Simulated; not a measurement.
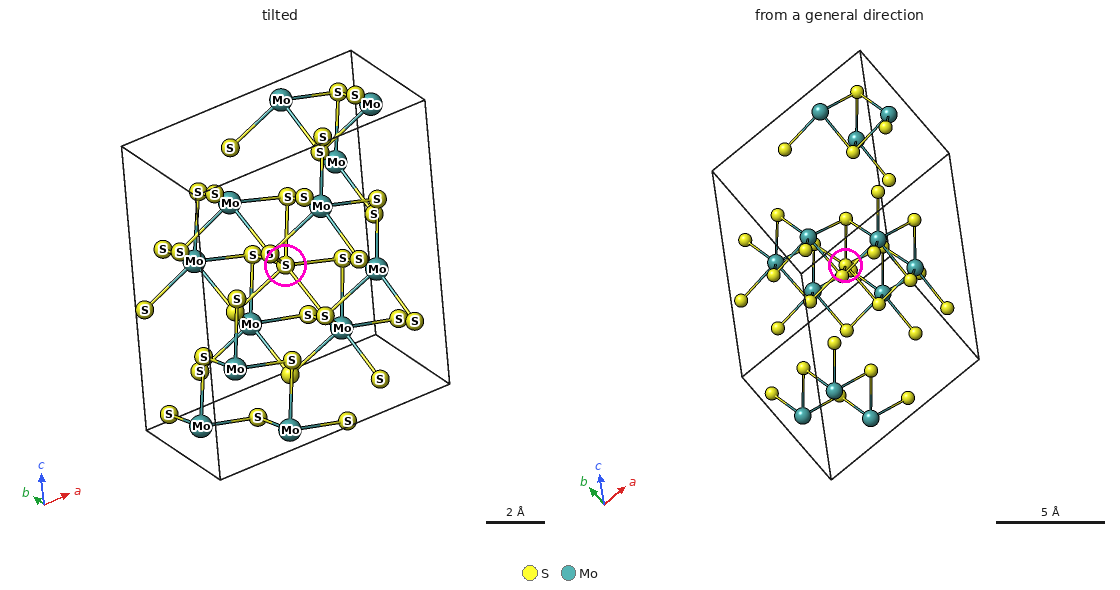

The crystal in a ball-and-stick representation, seen slightly off an axis and from a general direction. The frame is the supercell; atoms at its boundary are shown with their periodic copies. The host is MoS₂, in a cell of 39 sites, and the cell is neutral. A ring marks the defect's site.

Question: Identify the point defect.

Answer: Sulfur on a molybdenum site (an antisite). It is bonded to six S in a trigonal prismatic arrangement at about 2.4 Å. Some metal-metal contacts may not be counted.

The atoms were relaxed in the host's cell with the program, DFT PBE, scalar-relativistic, plane waves, PAW.

The PBE relaxation behind this took 2.9 min (wall time) on 4 threads of Intel Xeon at 2.5 GHz (Skylake/Cascade Lake). Shared machine; development build.
